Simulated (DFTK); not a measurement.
System: rocksalt LiCl, space group Fm-3m, 2 atoms in the primitive cell. The cell is scaled uniformly. DFTK 0.8.2; PBEsol, dojo.nc.sr.pbesol.v0_4_1.standard.upf (PBEsol), no spin polarisation, no spin-orbit coupling, 9×9×9 k mesh, 1007 eV cutoff, Fermi-Dirac smearing of 0.05 eV.

At −1.3 GPa the lowest conduction level lies 6.13 eV (Γ) above the valence top at Γ.

How does this level move from −2.8 GPa to 0.8 GPa?

Answer. Γ rises by 0.67 eV. A straight line through the points has a slope of +188 at Γ (meV per GPa).

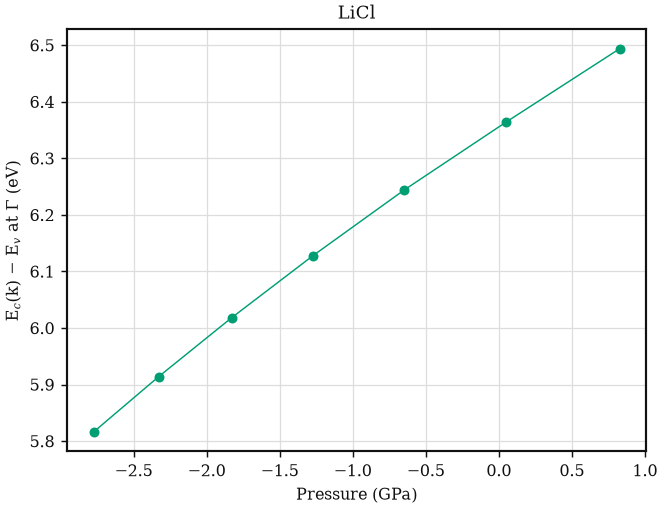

Lowest conduction level at Γ, counted from the valence-band top at Γ.

```
pressure  Γ (eV)  volume (Å³/atom)
−2.8 GPa    5.82             17.88
−2.3 GPa    5.91             17.55
−1.8 GPa    6.02             17.21
−1.3 GPa    6.13             16.87
−0.6 GPa    6.24             16.53
 0.0 GPa    6.36             16.20
 0.8 GPa    6.49             15.86
```

LDA, GGA and most meta-GGA functionals understate gaps. A mesh with an odd division misses points of the zone boundary, where a smaller gap can lie.

Time and hardware: 7 timed runs behind this (PBEsol single point; inputs of 2 atoms) needed 16 to 26 s of wall time each (median 16 s), on one thread of Intel Xeon 6975P-C (Granite Rapids). Launch command: `julia --threads=1 run.jl`. The hosts were shared with other jobs, which can slow a run.
